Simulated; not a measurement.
# CaF2: structure types compared, part 2 of 3

2 trial structures of CaF2 are relaxed, then compared.

DFT PBE, scalar-relativistic, plane waves, PAW. The steps go on from the part before.

## (7) Full relaxation (candidate B)

Contents of input.yaml:

```yaml
crystal:
  lattice:
    - [5.92909833, 0.0, 0.0]
    - [0.0, 3.56361707, 0.0]
    - [0.0, 0.0, 6.99178186]
  atoms:
    - { symbol: Ca, position: [0.24906968, 0.25, 0.88814077] }
    - { symbol: Ca, position: [0.75093032, 0.75, 0.11185923] }
    - { symbol: Ca, position: [0.74906968, 0.25, 0.61185923] }
    - { symbol: Ca, position: [0.25093032, 0.75, 0.38814077] }
    - { symbol: F, position: [0.47858423, 0.25, 0.16573719] }
    - { symbol: F, position: [0.52141577, 0.75, 0.83426281] }
    - { symbol: F, position: [0.97858423, 0.25, 0.33426281] }
    - { symbol: F, position: [0.02141577, 0.75, 0.66573719] }
    - { symbol: F, position: [0.64348926, 0.75, 0.42648095] }
    - { symbol: F, position: [0.35651074, 0.25, 0.57351905] }
    - { symbol: F, position: [0.14348926, 0.75, 0.07351905] }
    - { symbol: F, position: [0.85651074, 0.25, 0.92648095] }
basis:
  ecutwfc: 420
kpoints:
  mp_grid: { grid: [4, 6, 4] }
hamiltonian:
  xc: pbe
scf:
  occupations: { method: gaussian, width: 0.02 }
output:
  forces: true
  stress: true
  eigenvalues: true
relax:
  adjacent_minimum: "off"
  f_tol: 0.01
  max_steps: 80
  cell: { stress_tol: 0.05 }
```

Launch:

```bash
$ dft run input.yaml --threads 1 --pin off --max-ram 2560MiB --backend cpu --events-out ev --progress --plain --runs-dir out
```

The log of the run:

```text
Warning: RAYON_NUM_THREADS=1 ignored (pool sized by the plan → 1); use --threads N
Engine: dft, x86_64-unknown-linux-gnu
Pseudopotentials: kind: paw
Pseudopotential: Ca, paw, valence charge 10, recommended cutoff 420 eV (normal), Ca.paw
Pseudopotential: F, paw, valence charge 7, recommended cutoff 420 eV (normal), F.paw
Functional definition: PBE
  parameter kappa = 0.804
  parameter beta = 0.06672455060314922
  exchange = pbe_x(kappa = kappa, mu = beta*pi^2/3)
  correlation = pbe_c(beta = beta)
Crystal: 12 atoms, lattice volume = 147.730 Å³
Basis set: ecut = 420 eV, 2875 PW (Γ), exchange–correlation on 80×48×96 points (8 copies of the dense FFT grid, shifted against one another)
Bands: 60, of which v1, the nominal top of the filled ones, is band 48 counted from 1 (47 counted from 0)
Symmetry: 8 space group operations
Space group: Pnma (ITA 62), of the structure as read, at distance tolerance 5.3e-5 Å
k-points: 36 of 96
Non-local potential: Ca, projectors of the file, l = 0: 3, l = 1: 2, l = 2: 2
Non-local potential: F, projectors of the file, l = 0: 2, l = 1: 2, l = 2: 1
PAW form: soft (Blöchl's): semilocal exchange-correlation on the pseudo side does not see the compensation charge
PAW one-centre angular grid: Ca, 110 points (default); XC on 64 Gauss nodes
PAW one-centre angular grid: F, 110 points (default); XC on 64 Gauss nodes
Initial density: superposition of atomic densities (neutral atoms: chi_scale 0, normalization atom), corrected by the library's trained network
Initial wavefunctions: pseudopotential atomic-orbital guess
Functional: x = pbe(κ = 0.804, μ = 0.2195149727645171), c = pbe(β = 0.06672455060314922)
SCF iter   1: F=—  HF=-13758.535086 eV  |F-HF|=—  |Δ(HF+E_count)|=         —  Δρ=9.42e-4  dr2=8.40e-4  ethr=1.77e-3  ⟨swp⟩=10.6  Hψ=10711  notcnv=0  defer=1
preconditioner: auto → Resta (q_TF=auto, 2.539 Å⁻¹)  ε∞=3.5  [insulator: Δε(μ)=7.799 eV  Ē_g=18.279 eV  σ=0.020 eV  W_gap=1.00  n_scr=42 (ndim 8)  ℏωp=28.7 eV  f_vac=0.011  D(μ)=0.00/eV (n_scr^D=0)  ε∞_Penn≈3.5]
SCF iter   2: F=—  HF=-13758.537018 eV  |F-HF|=—  |Δ(HF+E_count)|=   1.93e-3  Δρ=5.24e-4  dr2=2.00e-4  ethr=8.74e-7  ⟨swp⟩=2.8  Hψ=4538  notcnv=0  defer=134
SCF iter   3: F=—  HF=-13758.537303 eV  |F-HF|=—  |Δ(HF+E_count)|=   2.85e-4  Δρ=2.28e-4  dr2=3.82e-5  ethr=2.09e-7  ⟨swp⟩=2.0  Hψ=3518  notcnv=0  defer=134
SCF iter   4: F=—  HF=-13758.537431 eV  |F-HF|=—  |Δ(HF+E_count)|=   1.28e-4  Δρ=6.42e-5  dr2=4.46e-6  ethr=3.98e-8  ⟨swp⟩=2.0  Hψ=3518  notcnv=0  defer=134
SCF iter   5: F=—  HF=-13758.537436 eV  |F-HF|=—  |Δ(HF+E_count)|=   4.43e-6  Δρ=1.65e-5  dr2=2.89e-7  ethr=4.64e-9  ⟨swp⟩=2.9  Hψ=3598  notcnv=0  defer=134
SCF iter   6: F=-13758.537436 eV  HF=-13758.537436 eV  |F-HF|=2.65e-8  |Δ(HF+E_count)|=   4.90e-7  Δρ=7.88e-6  dr2=5.09e-8  ethr=1.04e-10  ⟨swp⟩=10.6  Hψ=9510  notcnv=0
SCF 1 converged in 6 iterations: F = -13758.537436 eV  dr2 = 5.09e-8
relax step   1: F+E_penalty+E_count = -13758.53743603 eV  Δ(F+E_penalty+E_count) = +0.000e0 eV  max|allowed force component| = 3.746e-2 eV/Å  Δτ_max = 0.0000 Å  P = +3.429 GPa  Ω = 147.730 Å³  (6 SCF iters, dr2 threshold 1.00e-7 eV, accepted)
Crystal: 12 atoms, lattice volume = 153.485 Å³
Basis set: ecut = 420 eV, 3007 PW (Γ), exchange–correlation on 80×48×96 points (8 copies of the dense FFT grid, shifted against one another)
Initial density: handed on by an earlier stage of this run
Initial wavefunctions: those handed on with the density
iter 1 solved again at ethr=4.51e-5 eV; its pass at ethr=3.10e-3 eV (dr2=4.33e-2 eV) is discarded
SCF iter   1: F=—  HF=-13758.589215 eV  |F-HF|=—  |Δ(HF+E_count)|=         —  Δρ=5.55e-3  dr2=4.31e-2  ethr=4.51e-5  ⟨swp⟩=3.2  Hψ=10544  notcnv=0
preconditioner: auto → Resta (q_TF=auto, 2.523 Å⁻¹)  ε∞=3.4  [insulator: Δε(μ)=7.582 eV  Ē_g=18.177 eV  σ=0.020 eV  W_gap=1.00  n_scr=42 (ndim 8)  ℏωp=28.1 eV  f_vac=0.019  D(μ)=0.00/eV (n_scr^D=0)  ε∞_Penn≈3.4]
SCF iter   2: F=—  HF=-13758.576168 eV  |F-HF|=—  |Δ(HF+E_count)|=   1.30e-2  Δρ=2.84e-3  dr2=9.18e-3  ethr=4.49e-5  ⟨swp⟩=3.6  Hψ=3997  notcnv=0
SCF iter   3: F=—  HF=-13758.573593 eV  |F-HF|=—  |Δ(HF+E_count)|=   2.58e-3  Δρ=1.01e-3  dr2=1.41e-3  ethr=9.56e-6  ⟨swp⟩=2.2  Hψ=3850  notcnv=0
SCF iter   4: F=—  HF=-13758.573345 eV  |F-HF|=—  |Δ(HF+E_count)|=   2.48e-4  Δρ=3.35e-4  dr2=1.34e-4  ethr=1.47e-6  ⟨swp⟩=2.0  Hψ=3102  notcnv=0
SCF iter   5: F=—  HF=-13758.573117 eV  |F-HF|=—  |Δ(HF+E_count)|=   2.28e-4  Δρ=9.52e-5  dr2=1.01e-5  ethr=1.40e-7  ⟨swp⟩=2.4  Hψ=3592  notcnv=0
SCF iter   6: F=—  HF=-13758.573122 eV  |F-HF|=—  |Δ(HF+E_count)|=   5.84e-6  Δρ=5.89e-5  dr2=2.86e-6  ethr=1.06e-8  ⟨swp⟩=2.0  Hψ=3744  notcnv=0
SCF iter   7: F=-13758.573123 eV  HF=-13758.573123 eV  |F-HF|=1.71e-7  |Δ(HF+E_count)|=   1.79e-7  Δρ=1.10e-5  dr2=1.34e-7  ethr=1.25e-9  ⟨swp⟩=7.8  Hψ=8835  notcnv=0
SCF 2 converged in 7 iterations: F = -13758.573123 eV  dr2 = 1.34e-7
relax step   2: F+E_penalty+E_count = -13758.57312272 eV  Δ(F+E_penalty+E_count) = -3.569e-2 eV  max|allowed force component| = 1.227e-1 eV/Å  Δτ_max = 0.0393 Å  P = -0.051 GPa  Ω = 153.485 Å³  energy of the carried Pulay correction = -2.173e-2 eV  (7 SCF iters, dr2 threshold 1.20e-6 eV, accepted)
Crystal: 12 atoms, lattice volume = 153.549 Å³
Basis set: ecut = 420 eV, 3003 PW (Γ), exchange–correlation on 80×48×96 points (8 copies of the dense FFT grid, shifted against one another)
iter 1 solved again at ethr=1.30e-5 eV; its pass at ethr=3.10e-3 eV (dr2=1.24e-2 eV) is discarded
SCF iter   1: F=—  HF=-13758.585276 eV  |F-HF|=—  |Δ(HF+E_count)|=         —  Δρ=2.90e-3  dr2=1.35e-2  ethr=1.30e-5  ⟨swp⟩=2.9  Hψ=10194  notcnv=0
preconditioner: auto → Resta (q_TF=auto, 2.523 Å⁻¹)  ε∞=3.4  [insulator: Δε(μ)=7.524 eV  Ē_g=18.104 eV  σ=0.020 eV  W_gap=1.00  n_scr=42 (ndim 8)  ℏωp=28.1 eV  f_vac=0.014  D(μ)=0.00/eV (n_scr^D=0)  ε∞_Penn≈3.4]
SCF iter   2: F=—  HF=-13758.580954 eV  |F-HF|=—  |Δ(HF+E_count)|=   4.32e-3  Δρ=1.24e-3  dr2=2.44e-3  ethr=1.30e-5  ⟨swp⟩=2.0  Hψ=3877  notcnv=0
SCF iter   3: F=—  HF=-13758.580137 eV  |F-HF|=—  |Δ(HF+E_count)|=   8.17e-4  Δρ=2.72e-4  dr2=1.04e-4  ethr=2.54e-6  ⟨swp⟩=2.0  Hψ=3447  notcnv=0
SCF iter   4: F=—  HF=-13758.580039 eV  |F-HF|=—  |Δ(HF+E_count)|=   9.87e-5  Δρ=1.78e-4  dr2=2.72e-5  ethr=1.08e-7  ⟨swp⟩=2.1  Hψ=3433  notcnv=0
SCF iter   5: F=—  HF=-13758.580033 eV  |F-HF|=—  |Δ(HF+E_count)|=   5.80e-6  Δρ=3.50e-5  dr2=1.30e-6  ethr=2.83e-8  ⟨swp⟩=2.0  Hψ=3536  notcnv=0
SCF iter   6: F=-13758.580034 eV  HF=-13758.580033 eV  |F-HF|=3.40e-8  |Δ(HF+E_count)|=   7.84e-7  Δρ=7.27e-6  dr2=5.72e-8  ethr=9.80e-10  ⟨swp⟩=7.9  Hψ=8190  notcnv=0
SCF 3 converged in 6 iterations: F = -13758.580034 eV  dr2 = 5.72e-8
relax step   3: F+E_penalty+E_count = -13758.58003352 eV  Δ(F+E_penalty+E_count) = -6.911e-3 eV  max|allowed force component| = 5.831e-2 eV/Å  Δτ_max = 0.0159 Å  P = -0.156 GPa  Ω = 153.549 Å³  energy of the carried Pulay correction = -2.197e-2 eV  (6 SCF iters, dr2 threshold 9.41e-7 eV, accepted)
[... 11 lines left out ...]
relax step   4: F+E_penalty+E_count = -13758.58503670 eV  Δ(F+E_penalty+E_count) = -5.003e-3 eV  max|allowed force component| = 2.556e-2 eV/Å  Δτ_max = 0.0375 Å  P = +0.120 GPa  Ω = 154.036 Å³  energy of the carried Pulay correction = -2.377e-2 eV  (7 SCF iters, dr2 threshold 3.14e-7 eV, accepted)
[... 11 lines left out ...]
relax step   5: F+E_penalty+E_count = -13758.58531221 eV  Δ(F+E_penalty+E_count) = -2.755e-4 eV  max|allowed force component| = 3.670e-3 eV/Å  Δτ_max = 0.0059 Å  P = -0.009 GPa  Ω = 154.117 Å³  energy of the carried Pulay correction = -2.407e-2 eV  (7 SCF iters, dr2 threshold 5.69e-8 eV, accepted)
[... 12 lines left out ...]
relax step   6: F+E_penalty+E_count = -13758.61764894 eV  Δ(F+E_penalty+E_count) = -3.234e-2 eV  max|allowed force component| = 3.982e-3 eV/Å  Δτ_max = 0.0000 Å  P = +0.419 GPa  Ω = 154.117 Å³  stress off target by 4.87e-1 GPa  SCF on the basis re-selected at this cell (its energy is not comparable with the rows above)  (7 SCF iters)
[... 11 lines left out ...]
relax step   7: F+E_penalty+E_count = -13758.61565528 eV  Δ(F+E_penalty+E_count) = +1.994e-3 eV  max|allowed force component| = 1.505e-3 eV/Å  Δτ_max = 0.0058 Å  P = +0.027 GPa  Ω = 154.992 Å³  energy of the carried Pulay correction = -3.304e-3 eV  (5 SCF iters, dr2 threshold 5.93e-7 eV, accepted)
[... 9 lines left out ...]
relax step   8: F+E_penalty+E_count = -13758.61892293 eV  Δ(F+E_penalty+E_count) = -3.268e-3 eV  max|allowed force component| = 1.547e-3 eV/Å  Δτ_max = 0.0000 Å  P = +0.045 GPa  Ω = 154.992 Å³  stress off target by 6.39e-2 GPa  SCF on the basis re-selected at this cell (its energy is not comparable with the rows above)  (6 SCF iters)
[... 11 lines left out ...]
relax step   9: F+E_penalty+E_count = -13758.61846837 eV  Δ(F+E_penalty+E_count) = +4.546e-4 eV  max|allowed force component| = 2.791e-4 eV/Å  Δτ_max = 0.0021 Å  P = +0.003 GPa  Ω = 155.125 Å³  energy of the carried Pulay correction = -4.926e-4 eV  (6 SCF iters, dr2 threshold 1.02e-8 eV, accepted)
iter 1 solved again at ethr=1.07e-7 eV; its pass at ethr=3.10e-3 eV (dr2=1.03e-4 eV) is discarded
SCF iter   1: F=—  HF=-13758.619058 eV  |F-HF|=—  |Δ(HF+E_count)|=         —  Δρ=1.06e-5  dr2=3.41e-8  ethr=1.07e-7  ⟨swp⟩=4.0  Hψ=17235  notcnv=0
eigensolver tolerance schedule: the retry pair's looser diagonalisation over-reported the residual by 3012.86 of it (diagonalisation noise at 0.12 of the residual, at the tolerance the schedule requests for it); recorded, not acted on — ethr = c·dr2/N_el stays at c = 1.0e-1
preconditioner: auto → Resta (q_TF=auto, 2.519 Å⁻¹)  ε∞=3.4  [insulator: Δε(μ)=7.471 eV  Ē_g=18.077 eV  σ=0.020 eV  W_gap=1.00  n_scr=42 (ndim 8)  ℏωp=28.0 eV  f_vac=0.017  D(μ)=0.00/eV (n_scr^D=0)  ε∞_Penn≈3.4]
SCF iter   2: F=—  HF=-13758.618925 eV  |F-HF|=—  |Δ(HF+E_count)|=   1.33e-4  Δρ=4.04e-6  dr2=5.53e-9  ethr=3.55e-11  ⟨swp⟩=2.2  Hψ=3898  notcnv=0
SCF iter   3: F=—  HF=-13758.618925 eV  |F-HF|=—  |Δ(HF+E_count)|=   7.12e-9  Δρ=2.03e-6  dr2=1.04e-9  ethr=5.76e-12  ⟨swp⟩=2.4  Hψ=2944  notcnv=0
SCF iter   4: F=-13758.618925 eV  HF=-13758.618925 eV  |F-HF|=2.55e-11  |Δ(HF+E_count)|=   2.67e-9  Δρ=1.34e-7  dr2=2.08e-11  ethr=1.00e-12  ⟨swp⟩=3.8  Hψ=8760  notcnv=0
SCF 10 converged in 4 iterations: F = -13758.618925 eV  dr2 = 2.08e-11
relax step  10: F+E_penalty+E_count = -13758.61892533 eV  Δ(F+E_penalty+E_count) = -4.570e-4 eV  max|allowed force component| = 2.872e-4 eV/Å  Δτ_max = 0.0000 Å  P = +0.005 GPa  Ω = 155.125 Å³  stress off target by 8.63e-3 GPa  SCF on the basis re-selected at this cell (its energy is not comparable with the rows above)  (4 SCF iters)
basis re-selected at this cell: Δ(F+E_penalty+E_count) = -4.570e-4 eV, ΔP = +0.002 GPa vs the last step (what re-selecting the basis moved, of the pressure what is left beyond the Pulay correction that the steps carried, after the strain that the cell walked since its last selection, with what the two solves' SCF thresholds leave and, on support functions, any second-order correction that the steps lacked; it is no measure of the basis error at this ecutwfc). This SCF's stress stands 8.63e-3 GPa from its target on what of the cell is left free (relax.cell.stress_tol is 5.00e-2 GPa) and its largest allowed force component is 2.87e-4 eV/Å (relax.f_tol is 1.00e-2 eV/Å): within both
SCF converged after 4 iterations
Free energy (F): -13758.618925 eV
Harris-Foulkes:  -13758.618925 eV  (|F-HF|=2.55e-11)
Internal energy: -13758.618925 eV  (E = F + TS)
E sigma→0 (E₀):  -13758.618925 eV
Fermi energy:    7.645267 eV
--- Per-component energies (eV) ---
  E_band       = -695.125841
  E_kinetic    = 2772.159334
  E_local      = -6669.375475  (includes V_loc(G=0)·N_el)
  E_nonlocal   = 840.017388
  E_hartree    = 2331.022964
  E_xc         = -1195.334302
  E_vxc        = -1513.307054  (∫ρ·V_xc dr)
  E_paw        = -5037.677028  (= ΣΔE_a)
  E_vpaw       = -786.682565  (= ΣTr[D̂ρ^β])
  E_aug_tail   = 0.016469  (compensation charges beyond the density's cutoff)
  E_ewald      = -6799.448274
  E_smearing   = -0.000000  (= −TS)
  E_closure    = -0.000000  (closes the sum)
  Σ components = -13758.618925   (vs F -13758.618925, Δ=0.00e0)
--- Forces (eV/Å), atoms counted from 1 ---
  atom   1  Ca     0.00016295    -0.00000000     0.00015226
  atom   2  Ca    -0.00016295     0.00000000    -0.00015226
  atom   3  Ca     0.00016295    -0.00000000    -0.00015226
  atom   4  Ca    -0.00016295     0.00000000     0.00015226
  atom   5  F      0.00028725    -0.00000000    -0.00020471
  atom   6  F     -0.00028725     0.00000000     0.00020471
  atom   7  F      0.00028725     0.00000000     0.00020471
  atom   8  F     -0.00028725    -0.00000000    -0.00020471
  atom   9  F     -0.00021119    -0.00000000     0.00001646
  atom  10  F      0.00021119     0.00000000    -0.00001646
  atom  11  F     -0.00021119    -0.00000000    -0.00001646
  atom  12  F      0.00021119     0.00000000     0.00001646
  max |Σ_I F_I| component: 2.71e-19 eV/Å
--- Stress (GPa, compression-positive) ---
        0.000168       0.000000       0.000000
        0.000000       0.008631       0.000000
        0.000000       0.000000       0.005335
  P = ⅓ Tr σ = 0.0047 GPa (0.047 kbar)
--- Band table (eV; the first three rows and the last of 36) ---
  k-point 0: bands = ["-32.3738", "-32.3431", "-32.3356", "-32.3338", "-16.4788", "-16.1824", "-16.1172", "-15.7901", "-15.7620", "-15.6316", "-15.3614", "-15.3138", "-13.3575", "-13.3573", "-13.3198", "-13.3068", "-13.2885", "-13.2814", "-13.2801", "-13.1976", "-13.0482", "-13.0075", "-12.8334", "-12.6881", "1.7524", "1.7655", "1.8771", "1.8981", "2.1772", "2.2048", "2.2679", "2.3134", "2.3253", "2.3986", "2.6287", "2.7475", "2.8032", "3.0881", "3.1214", "3.1278", "3.2049", "3.2543", "3.3693", "3.5352", "3.6454", "3.7604", "3.8161", "3.9098", "11.3807", "11.8730", "12.2831", "12.3609", "13.0483", "13.0905", "13.1077", "13.2584", "13.3087", "13.4771", "13.5450", "13.5994"]
  k-point 1: bands = ["-32.3702", "-32.3499", "-32.3331", "-32.3330", "-16.4396", "-16.1883", "-16.1225", "-15.8350", "-15.7669", "-15.6344", "-15.3573", "-15.3152", "-13.3510", "-13.3181", "-13.3161", "-13.2866", "-13.2861", "-13.2807", "-13.2655", "-13.1824", "-13.0769", "-12.9534", "-12.8962", "-12.7326", "1.6909", "1.6959", "1.8849", "1.9018", "2.1961", "2.2021", "2.2575", "2.3117", "2.4421", "2.4454", "2.6861", "2.8434", "2.8441", "2.8604", "3.1253", "3.1707", "3.2059", "3.3157", "3.4306", "3.5903", "3.5918", "3.7439", "3.7561", "3.7715", "11.6993", "12.0298", "12.3079", "12.3662", "12.8368", "12.8861", "13.2712", "13.2717", "13.3173", "13.4233", "13.4432", "13.6279"]
  k-point 2: bands = ["-32.3610", "-32.3610", "-32.3322", "-32.3322", "-16.3287", "-16.3287", "-15.9791", "-15.9791", "-15.7027", "-15.7027", "-15.3295", "-15.3295", "-13.3346", "-13.3346", "-13.2988", "-13.2988", "-13.2826", "-13.2826", "-13.1515", "-13.1515", "-13.0552", "-13.0552", "-12.8400", "-12.8400", "1.6466", "1.6466", "1.8837", "1.8837", "2.2303", "2.2303", "2.2655", "2.2655", "2.5997", "2.5997", "2.6011", "2.6011", "2.9949", "2.9949", "3.1712", "3.1712", "3.2480", "3.2480", "3.4814", "3.4814", "3.6392", "3.6392", "3.7062", "3.7062", "12.3169", "12.3169", "12.3464", "12.3464", "12.5398", "12.5398", "13.2678", "13.2678", "13.3316", "13.3316", "13.6278", "13.6278"]
  k-point 35: bands = ["-32.3296", "-32.3296", "-32.3296", "-32.3296", "-16.2494", "-16.2494", "-16.2494", "-16.2494", "-15.4925", "-15.4925", "-15.4925", "-15.4925", "-13.3934", "-13.3934", "-13.3934", "-13.3934", "-13.2714", "-13.2714", "-13.2714", "-13.2714", "-12.8523", "-12.8523", "-12.8523", "-12.8523", "1.5748", "1.5748", "1.5748", "1.5748", "1.9948", "1.9948", "1.9948", "1.9948", "2.6286", "2.6286", "2.6286", "2.6286", "3.2928", "3.2928", "3.2928", "3.2928", "3.4275", "3.4275", "3.4275", "3.4275", "3.6669", "3.6669", "3.6669", "3.6669", "12.7918", "12.7918", "12.7918", "12.7918", "13.3605", "13.3605", "13.3605", "13.3605", "13.6708", "13.6708", "13.6708", "13.6708"]
--- Relaxed structure (7 steps of the walk, 7 accepted, 3 SCFs on fresh bases) ---
  F+E_penalty+E_count = -13758.61892533 eV   max|allowed force component| = 2.872e-4 eV/Å   (the final SCF, on the basis selected at the relaxed cell)
  cell:  # Å, volume = 155.1251 Å³
    - [6.007231057405464, -2.025091094108849e-34, 8.639495834729835e-34]
    - [-1.217157953808344e-34, 3.647239530138344, 6.491509086977835e-34]
    - [1.5282794510126807e-33, 1.2736277379644718e-33, 7.080167869879206]
  atoms:
    - { symbol: Ca, position: [0.2520918147753799, 0.25000000000000006, 0.8960366044699877] }
    - { symbol: Ca, position: [0.7479081852246202, 0.7500000000000002, 0.10396339553001252] }
    - { symbol: Ca, position: [0.7520918147753799, 0.25000000000000006, 0.6039633955300124] }
    - { symbol: Ca, position: [0.2479081852246201, 0.7500000000000002, 0.39603660446998745] }
    - { symbol: F, position: [0.48649695598164094, 0.25000000000000006, 0.15936514111209676] }
    - { symbol: F, position: [0.513503044018359, 0.7500000000000002, 0.8406348588879033] }
    - { symbol: F, position: [0.9864969559816412, 0.25000000000000006, 0.34063485888790335] }
    - { symbol: F, position: [0.013503044018359008, 0.7500000000000002, 0.6593651411120968] }
    - { symbol: F, position: [0.6409228830407718, 0.7500000000000002, 0.4213010768491867] }
    - { symbol: F, position: [0.3590771169592282, 0.25000000000000006, 0.5786989231508134] }
    - { symbol: F, position: [0.1409228830407718, 0.7500000000000002, 0.07869892315081332] }
    - { symbol: F, position: [0.8590771169592284, 0.25000000000000006, 0.9213010768491866] }
```

Wall time 3.8 min (1 thread of Intel Xeon Platinum 8375C at 2.90GHz (Ice Lake), shared host); peak memory 0.58 GiB.

The steps of the relaxation:

| step | energy from step 1 (eV/cell) | largest force component (eV/Å) | pressure (GPa) | volume (Å³) |
| --- | --- | --- | --- | --- |
| 1 | 0.0000 | 0.0375 | 3.43 | 147.73 |
| 2 | -0.0357 | 0.1227 | -0.05 | 153.48 |
| 3 | -0.0426 | 0.0583 | -0.16 | 153.55 |
| 4 | -0.0476 | 0.0256 | 0.12 | 154.04 |
| 5 | -0.0479 | 0.0037 | -0.01 | 154.12 |
| 6 | -0.0802 | 0.0040 | 0.42 | 154.12 |
| 7 | -0.0782 | 0.0015 | 0.03 | 154.99 |
| 8 | -0.0815 | 0.0015 | 0.05 | 154.99 |
| 9 | -0.0810 | 0.0003 | 0.00 | 155.13 |
| 10 | -0.0815 | 0.0003 | 0.00 | 155.13 |

Step 1 is the start. Steps 6, 8, 10 each repeat the geometry before them on a plane-wave basis chosen anew, so the energy can jump there without any move.

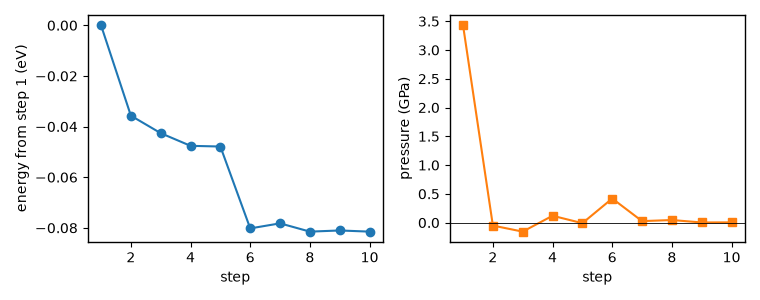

Energy and pressure along the relaxation.

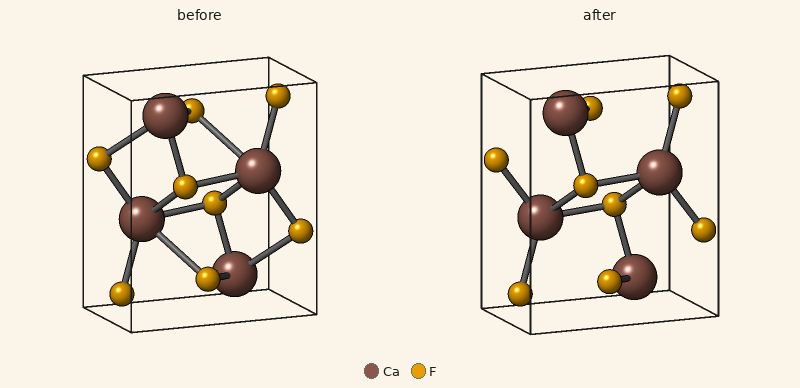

The structure before (left) and after (right) the relaxation, drawn at the same scale.

|  | before | after | change |
| --- | --- | --- | --- |
| a (Å) | 5.929 | 6.007 | +1.3 % |
| b (Å) | 3.564 | 3.647 | +2.3 % |
| c (Å) | 6.992 | 7.080 | +1.3 % |
| volume (Å³/atom) | 12.31 | 12.93 | +5.0 % |
| shortest distance (Å) | 2.290 | 2.333 | +1.9 % |
| space group (0.01 Å) | Pnma | Pnma | same |

The run keeps the 8 symmetry operations of the start, so it could not have lowered the symmetry.

(Part 2 of 3 ends here.)
